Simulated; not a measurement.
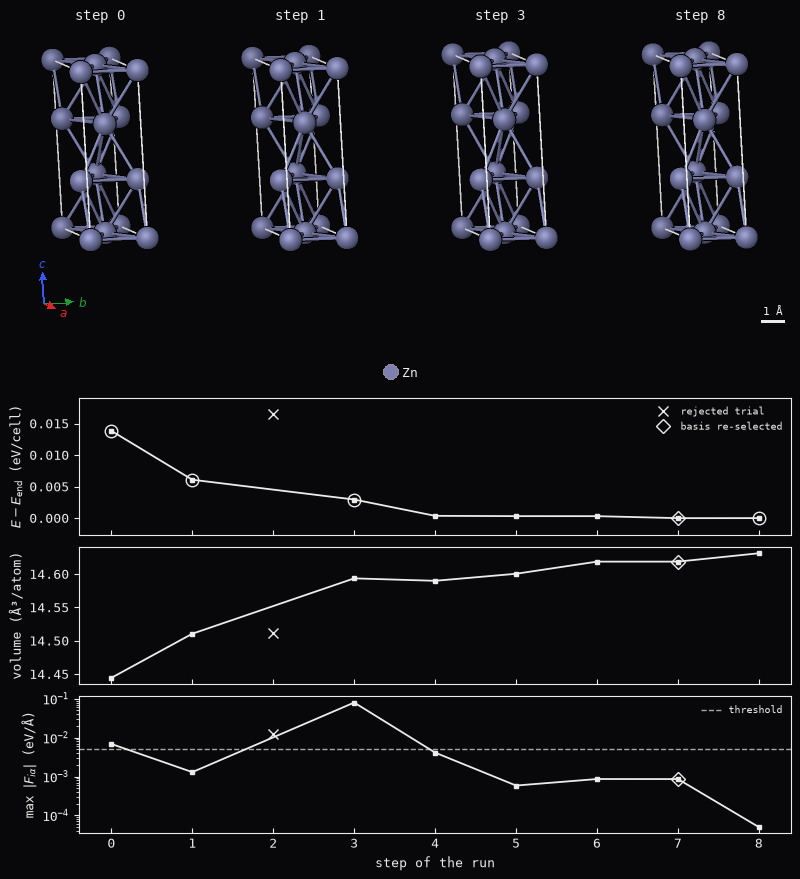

Frames of a relaxation of crystalline Zn (set up in C2/m), marked on the history of the run. Style: ball-and-stick. Shown: the conventional cell (2 times the calculation's cell), slightly off an axis. Lengths and directions refer to the drawn axes.

Level of theory: DFT r2SCAN, scalar-relativistic, plane waves, PAW.

Input file:
```yaml
crystal:
  lattice:
    - [2.2681701736, -1.30848701, 0.0]
    - [2.2681701736, 1.30848701, 0.0]
    - [-1.5917165425, 0.0, 7.3004081919]
  atoms:
    - { symbol: Zn, position: [0.0, 0.0, 0.0] }
    - { symbol: Zn, position: [0.22198214, 0.22198214, 0.66549502] }
    - { symbol: Zn, position: [0.77801786, 0.77801786, 0.33450498] }
basis:
  ecutwfc: 500
kpoints:
  mp_grid: { grid: [18, 18, 6] }
hamiltonian:
  xc: r2scan
scf:
  occupations: { method: gaussian, width: 0.1 }
output:
  forces: true
  stress: true
  eigenvalues: true
relax:
  adjacent_minimum: "off"
  f_tol: 0.005
  max_steps: 80
  cell: { stress_tol: 0.05 }
```

Command:
```bash
dft run input.yaml --threads 1 --pin off --max-ram 1331MiB --backend cpu --events-out ev --progress --plain --runs-dir out
```

Describe the path.

Answer. The run was cut off at its time limit before the program reported convergence, but its last step already meets the force threshold: the largest component is under 0.0001 eV/Å against 0.005 eV/Å. The pressure is within 0.02 GPa of its target. Over 6 accepted moves (8 points after the start) the energy falls by 13.8 meV per cell of the calculation. Largest force component: 0.0069 eV/Å at the start, under 0.0001 eV/Å at the end. Pressure: −0.23 GPa at the start and −0.02 GPa at the end. The line search rejected the trial step at point 2 of the run, counted from 0. At 1 point the geometry stayed and the basis and grid were re-selected for the new cell (energy shift of 0.3 meV per cell of the calculation at most each time). The largest moves relative to the cell, 0.004 Å, are those of Zn2 and Zn3. Zn2 goes along [−2 0 −3]. The volume changes by +1.3 %, with a 4.536 → 4.488 Å (−1.1 %), b 2.617 → 2.589 Å (−1.1 %), c 7.472 → 7.703 Å (+3.1 %), β 102.3° → 101.2°. Some distances before and after: Zn1–Zn2 2.865 → 2.940 Å, Zn2–Zn3 2.837 → 2.906 Å, Zn1–Zn2 (another image) 2.887 → 2.941 Å, Zn2–Zn3 (another image) 2.857 → 2.907 Å. The space group (tolerance 0.01 Å) goes from C2/m (No. 12) to R-3m (No. 166). Energy changes below include the shifts from bases selected anew. From step 0 to 1: volume +0.5 %, energy −7.8 meV per cell of the calculation. From step 1 to 3: Zn atoms move most (0.03 Å), volume +0.6 %, energy −3.1 meV per cell of the calculation. From step 3 to 8: Zn atoms move most (0.03 Å), volume +0.3 %, energy −2.9 meV per cell of the calculation.
